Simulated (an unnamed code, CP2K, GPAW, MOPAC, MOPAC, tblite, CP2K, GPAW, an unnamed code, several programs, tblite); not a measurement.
# What cheap methods get right for K2Se

Aim: run K2Se through methods of unlike cost and see what each gets.

Method: no spin polarisation, static lattice; gaps from single points on the cell relaxed beforehand with r²SCAN, in MOPAC, tblite, CP2K, GPAW, the unnamed code (versions at each run).

4 further runs of the same task are left out: 4 set aside as unsound or not needed.

## 1. The system as given

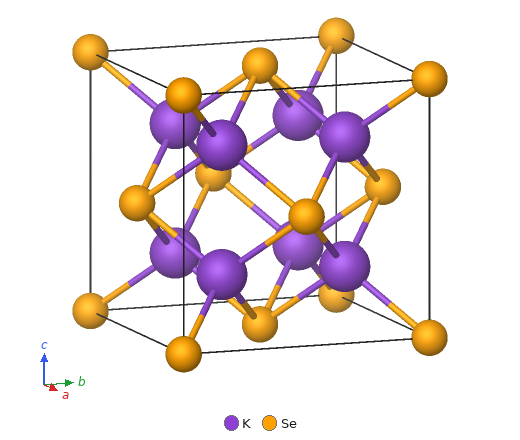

Start, viewed slightly off an axis; potassium purple, selenium orange. Atoms on the faces are drawn again on the opposite ones. The cell drawn here is the conventional one.

As a file:

```xyz
3
Lattice="0.0000 3.8405 3.8405 3.8405 0.0000 3.8405 3.8405 3.8405 0.0000" Properties=species:S:1:pos:R:3 pbc="T T T"
K     1.9202    1.9202    1.9202
K     5.7607    5.7607    5.7607
Se    0.0000    0.0000    0.0000
```

## 2. PM7 (semi-empirical, MOPAC 23.2.5)

The gap of PM6 and PM7 is a difference of Hartree-Fock-like orbital energies, with no screening; it often comes out too large, and it hangs on the parameters.

Input file run.mop:

```
PM7 1SCF GRADIENTS AUX(PRECISION=6) THREADS=1
crystal as a cluster of 2x2x2 conventional cells

K 9.601198 1 1.920240 1 1.920240 1
K 13.441677 1 5.760719 1 5.760719 1
Se 7.680958 1 0.000000 1 0.000000 1
K 13.441677 1 5.760719 1 1.920240 1
K 1.920240 1 9.601198 1 5.760719 1
Se 11.521438 1 3.840479 1 0.000000 1
K 13.441677 1 1.920240 1 5.760719 1
K 1.920240 1 5.760719 1 9.601198 1
Se 11.521438 1 0.000000 1 3.840479 1
K 1.920240 1 1.920240 1 1.920240 1
K 5.760719 1 5.760719 1 5.760719 1
Se 0.000000 1 0.000000 1 0.000000 1
K 5.760719 1 5.760719 1 1.920240 1
K 9.601198 1 9.601198 1 5.760719 1
Se 3.840479 1 3.840479 1 0.000000 1
K 9.601198 1 9.601198 1 1.920240 1
K 13.441677 1 13.441677 1 5.760719 1
Se 7.680958 1 7.680958 1 0.000000 1
K 13.441677 1 13.441677 1 1.920240 1
K 1.920240 1 1.920240 1 5.760719 1
Se 11.521438 1 11.521438 1 0.000000 1
K 5.760719 1 1.920240 1 5.760719 1
K 9.601198 1 5.760719 1 9.601198 1
Se 3.840479 1 0.000000 1 3.840479 1
K 9.601198 1 5.760719 1 5.760719 1
K 13.441677 1 9.601198 1 9.601198 1
Se 7.680958 1 3.840479 1 3.840479 1
K 13.441677 1 9.601198 1 5.760719 1
K 1.920240 1 13.441677 1 9.601198 1
Se 11.521438 1 7.680958 1 3.840479 1
K 9.601198 1 1.920240 1 9.601198 1
K 13.441677 1 5.760719 1 13.441677 1
Se 7.680958 1 0.000000 1 7.680958 1
K 13.441677 1 5.760719 1 9.601198 1
K 1.920240 1 9.601198 1 13.441677 1
Se 11.521438 1 3.840479 1 7.680958 1
K 13.441677 1 1.920240 1 13.441677 1
K 1.920240 1 5.760719 1 1.920240 1
Se 11.521438 1 0.000000 1 11.521438 1
K 1.920240 1 9.601198 1 1.920240 1
K 5.760719 1 13.441677 1 5.760719 1
Se 0.000000 1 7.680958 1 0.000000 1
K 5.760719 1 13.441677 1 1.920240 1
K 9.601198 1 1.920240 1 5.760719 1
Se 3.840479 1 11.521438 1 0.000000 1
K 1.920240 1 5.760719 1 5.760719 1
K 5.760719 1 9.601198 1 9.601198 1
Se 0.000000 1 3.840479 1 3.840479 1
K 5.760719 1 9.601198 1 5.760719 1
K 9.601198 1 13.441677 1 9.601198 1
Se 3.840479 1 7.680958 1 3.840479 1
K 9.601198 1 13.441677 1 5.760719 1
K 13.441677 1 1.920240 1 9.601198 1
Se 7.680958 1 11.521438 1 3.840479 1
K 1.920240 1 1.920240 1 9.601198 1
K 5.760719 1 5.760719 1 13.441677 1
Se 0.000000 1 0.000000 1 7.680958 1
K 5.760719 1 5.760719 1 9.601198 1
K 9.601198 1 9.601198 1 13.441677 1
Se 3.840479 1 3.840479 1 7.680958 1
K 9.601198 1 9.601198 1 9.601198 1
K 13.441677 1 13.441677 1 13.441677 1
Se 7.680958 1 7.680958 1 7.680958 1
K 13.441677 1 13.441677 1 9.601198 1
K 1.920240 1 1.920240 1 13.441677 1
Se 11.521438 1 11.521438 1 7.680958 1
K 5.760719 1 1.920240 1 13.441677 1
K 9.601198 1 5.760719 1 1.920240 1
Se 3.840479 1 0.000000 1 11.521438 1
K 9.601198 1 5.760719 1 13.441677 1
K 13.441677 1 9.601198 1 1.920240 1
Se 7.680958 1 3.840479 1 11.521438 1
K 13.441677 1 9.601198 1 13.441677 1
K 1.920240 1 13.441677 1 1.920240 1
Se 11.521438 1 7.680958 1 11.521438 1
K 1.920240 1 13.441677 1 5.760719 1
K 5.760719 1 1.920240 1 9.601198 1
Se 0.000000 1 11.521438 1 3.840479 1
K 1.920240 1 9.601198 1 9.601198 1
K 5.760719 1 13.441677 1 13.441677 1
Se 0.000000 1 7.680958 1 7.680958 1
K 5.760719 1 13.441677 1 9.601198 1
K 9.601198 1 1.920240 1 13.441677 1
Se 3.840479 1 11.521438 1 7.680958 1
K 1.920240 1 5.760719 1 13.441677 1
K 5.760719 1 9.601198 1 1.920240 1
Se 0.000000 1 3.840479 1 11.521438 1
K 5.760719 1 9.601198 1 13.441677 1
K 9.601198 1 13.441677 1 1.920240 1
Se 3.840479 1 7.680958 1 11.521438 1
K 9.601198 1 13.441677 1 13.441677 1
K 13.441677 1 1.920240 1 1.920240 1
Se 7.680958 1 11.521438 1 11.521438 1
K 1.920240 1 13.441677 1 13.441677 1
K 5.760719 1 1.920240 1 1.920240 1
Se 0.000000 1 11.521438 1 11.521438 1
Tv 15.361917 1 0.000000 1 0.000000 1
Tv 0.000000 1 15.361917 1 0.000000 1
Tv 0.000000 1 0.000000 1 15.361917 1
```

Command:

```sh
> mopac run.mop
```

The program printed, cut to the lines that bear on the results:

```text
[...]
           Empirical Formula: K64 Se32  =    96 atoms
[...]
     SCF FIELD WAS ACHIEVED
[...]
                                                       MOPAC v23.2.5 Linux
          FINAL HEAT OF FORMATION =      -2823.63162 KCAL/MOL =  -11814.07472 KJ/MOL
          H.o.F. per unit cell    =        -88.23849 KCAL, for 32 unit cells, unit cell = K2 Se1
          GRADIENT NORM           =         86.00254          =       8.77760 PER ATOM
          IONIZATION POTENTIAL    =          9.815814 EV
          HOMO LUMO ENERGIES (EV) =         -9.816 -2.094
          NO. OF FILLED LEVELS    =        128
          MOLECULAR WEIGHT        =       5029.0112         POINT GROUP:  C3v
          VOLUME OF UNIT CELL     =       3625.236 CUBIC ANGSTROMS
          DENSITY                 =          2.304 GRAMS/CC
                              A   =         15.362 ANGSTROMS
                              B   =         15.362 ANGSTROMS
                              C   =         15.362 ANGSTROMS
[...]
                             CARTESIAN COORDINATES
   1    K        9.601198000     1.920240000     1.920240000
   2    K       13.441677000     5.760719000     5.760719000
   3   Se        7.680958000     0.000000000     0.000000000
   4    K       13.441677000     5.760719000     1.920240000
   5    K        1.920240000     9.601198000     5.760719000
   6   Se       11.521438000     3.840479000     0.000000000
   7    K       13.441677000     1.920240000     5.760719000
   8    K        1.920240000     5.760719000     9.601198000
   9   Se       11.521438000     0.000000000     3.840479000
  10    K        1.920240000     1.920240000     1.920240000
  11    K        5.760719000     5.760719000     5.760719000
  12   Se        0.000000000     0.000000000     0.000000000
  13    K        5.760719000     5.760719000     1.920240000
[...]
              NET ATOMIC CHARGES AND DIPOLE CONTRIBUTIONS
  ATOM NO.   TYPE          CHARGE      No. of ELECS.   s-Pop       p-Pop
    1          K           0.730568        0.2694     0.00004     0.26939
    2          K           0.730568        0.2694     0.00004     0.26939
    3         Se          -1.461137        7.4611     1.97203     5.48911
    4          K           0.730568        0.2694     0.00004     0.26939
    5          K           0.730568        0.2694     0.00004     0.26939
    6         Se          -1.461137        7.4611     1.97203     5.48911
    7          K           0.730568        0.2694     0.00004     0.26939
    8          K           0.730568        0.2694     0.00004     0.26939
    9         Se          -1.461137        7.4611     1.97203     5.48911
   10          K           0.730568        0.2694     0.00004     0.26939
   11          K           0.730568        0.2694     0.00004     0.26939
   12         Se          -1.461137        7.4611     1.97203     5.48911
[...]
 * JOB ENDED NORMALLY *
[...]
```

Gap 7.72 eV. The 96 atoms of the cluster fold only a few k-points onto the zone centre, so gap and energy may not be converged in the cluster's size.

Further single points at scaled volumes (the reference cell, shape and fractional coordinates held; logs not shown):

```tsv
volume (Å³/atom)	energy (meV/atom, from the lowest)
33.23	0.0
35.50	4.7
37.76	26.3
40.03	69.5
42.29	131.1
```

A third-order Birch-Murnaghan fit gives V₀ = 33.75 Å³ an atom and B₀ = 15 GPa, with shape and fractional coordinates held.

## 3. GFN1-xTB (tight binding, tblite 0.8.0)

Input file run.py:

```python
import json
from ase import Atoms
from ase.build import make_supercell
from ase.units import Bohr, GPa, Hartree
from tblite.interface import Calculator

atoms = Atoms(['K', 'K', 'Se'],
              cell=[[-0.0, 3.840479, 3.840479], [3.840479, 0.0, 3.840479], [3.840479, 3.840479, -0.0]],
              scaled_positions=[[0.25, 0.25, 0.25], [0.75, 0.75, 0.75], [-0.0, 0.0, 0.0]],
              pbc=True)
cluster = make_supercell(atoms, [[-2, 2, 2], [2, -2, 2], [2, 2, -2]])
calc = Calculator('GFN1-xTB', cluster.numbers, cluster.positions / Bohr, lattice=cluster.cell[:] / Bohr, periodic=cluster.pbc)
calc.set('temperature', 0.02 / Hartree)
calc.set('max-iter', 150)
res = calc.singlepoint()
levels = res.get('orbital-energies') * Hartree
nv = round(res.get('orbital-occupations').sum() / 2)
cells = len(cluster) // len(atoms)
out = {'energy_per_cell': res.get('energy') * Hartree / cells, 'homo': levels[nv - 1], 'lumo': levels[nv],
       'stress': (-res.get('virial') * Hartree / cluster.get_volume() / GPa).tolist(), 'charges': res.get('charges')[:len(atoms)].tolist(), 'electrons': 2 * nv / cells}
json.dump(out, open('results.json', 'w'))
for key, value in out.items():
    print(key, value)
```

Command:

```sh
> python run.py
```

The program printed:

```text
------------------------------------------------------------
  cycle        total energy    energy error   density error
------------------------------------------------------------
      1     -122.0041040875  -1.2169073E+02   5.9540444E-01
      2     -70.33870620781   5.1665398E+01   7.2410812E-01
      3     -125.7037158135  -5.5365010E+01   4.1760931E-01
      4      82.90104603825   2.0860476E+02   7.6234841E-01
      5     -91.06865584838  -1.7396970E+02   3.6554398E-01
      6     -132.0135176113  -4.0944862E+01   5.8987622E-02
      7     -125.0818376895   6.9316799E+00   1.5420557E-01
      8     -127.6377828779  -2.5559452E+00   1.2667344E-01
      9     -132.8956564951  -5.2578736E+00   2.6872344E-02
     10     -132.9459194418  -5.0262947E-02   2.0629988E-02
     11     -133.0958727838  -1.4995334E-01   3.0834157E-03
     12     -133.0850928559   1.0779928E-02   6.4407184E-03
     13     -133.0961154399  -1.1022584E-02   1.6279117E-03
     14     -133.0968177567  -7.0231679E-04   8.3028484E-04
     15     -133.0969940011  -1.7624441E-04   1.2032572E-04
     16     -133.0969784322   1.5568903E-05   2.5382766E-04
     17     -133.0969972214  -1.8789195E-05   1.1940359E-05
     18     -133.0969970005   2.2091049E-07   3.1874083E-05
     19     -133.0969972405  -2.4007699E-07   7.4192991E-06
------------------------------------------------------------

energy_per_cell -113.1798053311336
homo 10.057408340472211
lumo 10.057408340484452
stress [[-1.354117641442509, 0.00012424233233002558, 0.00012424233299708232], [0.00012424233233002412, -1.3541176414416076, 0.00012424233215317144], [0.00012424233299707845, 0.00012424233215317486, -1.354117641442395]]
charges [0.47617948114661696, 0.47641924143666964, -0.952572337525529]
electrons 8.0
```

No gap; pressure -1.4 GPa. The 96 atoms of the cluster fold only a few k-points onto the zone centre, so gap and energy may not be converged in the cluster's size. The state is unphysical (a highest filled level at 10 eV), so these numbers say nothing of the crystal.

## 4. PBE/DZVP (small basis, CP2K 2026.2)

A small atomic basis brings errors of its own in gap and pressure, and the grid adds noise to the pressure.

Input file run.inp:

```
&GLOBAL
 PROJECT run
 RUN_TYPE ENERGY_FORCE
 PRINT_LEVEL LOW
&END GLOBAL
&FORCE_EVAL
 METHOD QS
 STRESS_TENSOR ANALYTICAL
 &DFT
  BASIS_SET_FILE_NAME BASIS_MOLOPT
  POTENTIAL_FILE_NAME GTH_POTENTIALS
  &QS
   EXTRAPOLATION USE_GUESS
  &END QS
  &MGRID
   CUTOFF 500
   REL_CUTOFF 50
  &END MGRID
  &XC
   &XC_FUNCTIONAL PBE
   &END XC_FUNCTIONAL
  &END XC
  &KPOINTS
   SCHEME MONKHORST-PACK 5 5 5
   SYMMETRY F
   FULL_GRID F
  &END KPOINTS
  &SCF
   ADDED_MOS 9
   EPS_SCF 1e-6
   MAX_SCF 80
   &DIAGONALIZATION
   &END DIAGONALIZATION
   &MIXING
    METHOD BROYDEN_MIXING
    ALPHA 0.3
   &END MIXING
   &SMEAR
    METHOD FERMI_DIRAC
    ELECTRONIC_TEMPERATURE [K] 232
   &END SMEAR
   &PRINT
    &ITERATION_INFO
    &END ITERATION_INFO
   &END PRINT
  &END SCF
  &PRINT
   &BAND_STRUCTURE
    FILE_NAME bands.bs
    ADDED_MOS 6
    &KPOINT_SET
     UNITS B_VECTOR
     SPECIAL_POINT 0.00000000 0.00000000 0.00000000
     NPOINTS 0
    &END KPOINT_SET
    &KPOINT_SET
     UNITS B_VECTOR
     SPECIAL_POINT 0.50000000 0.00000000 0.50000000
     NPOINTS 0
    &END KPOINT_SET
    &KPOINT_SET
     UNITS B_VECTOR
     SPECIAL_POINT 0.62500000 0.25000000 0.62500000
     NPOINTS 0
    &END KPOINT_SET
    &KPOINT_SET
     UNITS B_VECTOR
     SPECIAL_POINT 0.37500000 0.37500000 0.75000000
     NPOINTS 0
    &END KPOINT_SET
    &KPOINT_SET
     UNITS B_VECTOR
     SPECIAL_POINT 0.50000000 0.50000000 0.50000000
     NPOINTS 0
    &END KPOINT_SET
    &KPOINT_SET
     UNITS B_VECTOR
     SPECIAL_POINT 0.50000000 0.25000000 0.75000000
     NPOINTS 0
    &END KPOINT_SET
    &KPOINT_SET
     UNITS B_VECTOR
     SPECIAL_POINT 0.00000000 0.50000000 0.50000000
     NPOINTS 0
    &END KPOINT_SET
    &KPOINT_SET
     UNITS B_VECTOR
     SPECIAL_POINT 0.25000000 0.00000000 0.00000000
     NPOINTS 0
    &END KPOINT_SET
    &KPOINT_SET
     UNITS B_VECTOR
     SPECIAL_POINT 0.00000000 0.25000000 0.00000000
     NPOINTS 0
    &END KPOINT_SET
    &KPOINT_SET
     UNITS B_VECTOR
     SPECIAL_POINT 0.00000000 0.00000000 0.25000000
     NPOINTS 0
    &END KPOINT_SET
    &KPOINT_SET
     UNITS B_VECTOR
     SPECIAL_POINT 0.25000000 0.25000000 0.00000000
     NPOINTS 0
    &END KPOINT_SET
    &KPOINT_SET
     UNITS B_VECTOR
     SPECIAL_POINT 0.25000000 0.00000000 0.25000000
     NPOINTS 0
    &END KPOINT_SET
    &KPOINT_SET
     UNITS B_VECTOR
     SPECIAL_POINT 0.00000000 0.25000000 0.25000000
     NPOINTS 0
    &END KPOINT_SET
    &KPOINT_SET
     UNITS B_VECTOR
     SPECIAL_POINT 0.25000000 0.25000000 0.25000000
     NPOINTS 0
    &END KPOINT_SET
   &END BAND_STRUCTURE
  &END PRINT
 &END DFT
 &SUBSYS
  &CELL
   A 5.43125775 0.00000000 0.00000000
   B 2.71562888 4.70360719 0.00000000
   C 2.71562888 1.56786906 4.43460339
  &END CELL
  &COORD
   SCALED
   K 0.25000000 0.25000000 0.25000000
   K 0.75000000 0.75000000 0.75000000
   Se -0.00000000 0.00000000 0.00000000
  &END COORD
  &KIND K
   BASIS_SET DZVP-MOLOPT-SR-GTH
   POTENTIAL GTH-PBE
  &END KIND
  &KIND Se
   BASIS_SET DZVP-MOLOPT-SR-GTH
   POTENTIAL GTH-PBE
  &END KIND
 &END SUBSYS
 &PRINT
  &STRESS_TENSOR
  &END STRESS_TENSOR
  &FORCES
  &END FORCES
 &END PRINT
&END FORCE_EVAL
```

Command:

```sh
> cp2k.psmp -i run.inp
```

The program printed, cut to the lines that bear on the results:

```text
[...]
 CP2K| version string:                                       CP2K version 2026.2
[...]
                             - Atoms:                                          3
[...]
                             - Spherical basis functions:                     41
[...]
 Number of electrons:                                                         24
[...]
     1 NoMix/Diag. 0.30E+00     0.92704243       -66.1393654883 -6.61E+01
[...]
    13 Broy./Diag. 0.30E+00     0.00000043       -66.0689262111  7.96E-06
  *** SCF run converged in    13 steps ***
[...]
  Overlap energy of the core charge distribution:               0.00000000000000
  Self energy of the core charge distribution:               -134.16096420540029
  Core Hamiltonian energy:                                     31.55307248869382
  Hartree energy:                                              47.37305489103906
  Exchange-correlation energy:                                -10.83408938544803
  Electronic entropic energy:                                  -0.00000000000000
  Fermi energy:                                                 0.08161943362471
  Total energy:                                               -66.06892621111544
  Total energy (extrapolated to T->0):                        -66.06892621111544
[...]
 ENERGY| Total FORCE_EVAL ( QS ) energy [hartree]            -66.068923403967005
 FORCES| Atomic forces [hartree/bohr]
 FORCES|   Atom     x               y               z               |f|
 FORCES|      1  1.21934321E-08  1.96767247E-08  2.11634221E-08   3.13646890E-08
 FORCES|      2 -1.21936742E-08 -1.72180201E-08 -1.35444894E-08   2.50718787E-08
 FORCES|      3 -4.30274892E-15 -2.46078790E-09 -7.61985575E-09   8.00735154E-09
 FORCES| Sum    -2.46389790E-13 -2.08327904E-12 -9.23121349E-13
 FORCES| Total atomic force                                       2.29192332E-12
 STRESS| Analytical stress tensor [bar]
 STRESS|                        x                   y                   z
 STRESS|      x        5.86772470044E+03  -4.28011713798E-02  -3.02650214530E-02
 STRESS|      y       -4.28011713798E-02   5.86779202001E+03  -6.97462860593E-03
 STRESS|      z       -3.02650214530E-02  -6.97462860593E-03   5.86762150250E+03
 STRESS| 1/3 Trace                                             5.86771274098E+03
 STRESS| Determinant                                           2.02025659490E+11
[...]
```

Gap 2.21 eV; pressure 0.6 GPa.

Further single points at scaled volumes (the reference cell, shape and fractional coordinates held; logs not shown):

```tsv
volume (Å³/atom)	energy (meV/atom, from the lowest)
33.23	56.5
35.50	18.2
37.76	1.3
40.03	0.0
42.29	10.3
```

A third-order Birch-Murnaghan fit gives V₀ = 39.08 Å³ an atom and B₀ = 16 GPa, with shape and fractional coordinates held.

## 5. PBE/single-zeta (small basis, GPAW 26.7.0)

Input file run.py:

```python
import json
from ase import Atoms
from gpaw import GPAW, PW, FermiDirac

atoms = Atoms(['K', 'K', 'Se'],
              cell=[[-0.0, 3.840479, 3.840479], [3.840479, 0.0, 3.840479], [3.840479, 3.840479, -0.0]],
              scaled_positions=[[0.25, 0.25, 0.25], [0.75, 0.75, 0.75], [-0.0, 0.0, 0.0]],
              pbc=True)
calc = GPAW(mode='lcao', basis='sz(dzp)', h=0.2, xc='PBE', kpts={'size': (4, 4, 4), 'gamma': True},
            occupations=FermiDirac(0.02), maxiter=100, legacy_gpaw=True, txt='gpaw.txt')
atoms.calc = calc
res = {'energy': atoms.get_potential_energy(force_consistent=True)}
res['electrons'] = calc.get_number_of_electrons()
res['k'] = calc.get_ibz_k_points().tolist()
res['levels'] = [calc.get_eigenvalues(kpt=i).tolist() for i in range(len(res['k']))]
points = [[0.0, 0.0, 0.0], [0.5, 0.0, 0.5], [0.625, 0.25, 0.625], [0.375, 0.375, 0.75], [0.5, 0.5, 0.5], [0.5, 0.25, 0.75], [0.0, 0.5, 0.5]]
bands = calc.fixed_density(kpts=points, symmetry='off', txt='bands.txt')
res['points'] = [bands.get_eigenvalues(kpt=i).tolist() for i in range(len(points))]
json.dump(res, open('results.json', 'w'))
print('free energy (eV):', round(res['energy'], 5))
```

Command:

```sh
> python run.py
```

The program printed, cut to the lines that bear on the results:

```text
[...]
    cutoffs:
[...]
  Total Charge: 0.000000
[...]
Number of atoms: 3
[...]
Number of bands in calculation: 14
Number of valence electrons: 24
[...]
iter:   1    -8.327438        c
[...]
iter:   8    -7.498836c       c -4.43c
Converged after 8 iterations.
Dipole moment: (-3.385939, -3.385939, -3.385939) |e|*Ang
Energy contributions relative to reference atoms: (reference = -98868.038567)
Kinetic:        +14.412842
Potential:      -11.652344
External:        +0.000000
XC:             -10.449332
Entropy (-ST):   -0.000000
Local:           +0.189997
SIC:             +0.000000
--------------------------
Free energy:     -7.498836
Extrapolated:    -7.498836
[...]
 Kpt  Band  Eigenvalues  Occupancy
  0    10      1.91216    2.00000
  0    11      1.91216    2.00000
  0    12      3.45978    0.00000
  0    13      9.48414    0.00000
  1    10      1.70484    2.00000
  1    11      1.70586    2.00000
  1    12      4.91440    0.00000
  1    13      8.09746    0.00000
Fermi level: 2.47860
Gap: 1.548 eV
Transition (v -> c):
  (s=0, k=0, n=11, [0.00, 0.00, 0.00]) -> (s=0, k=0, n=12, [0.00, 0.00, 0.00])
No difference between direct/indirect transitions
free energy (eV): -7.49884
```

Run time: 26 s. Hardware: 1 thread of Arm Neoverse V2, shared host; peak memory 0.2 GiB.

Gap 1.55 eV.

(Part 1 of 2 ends here.)
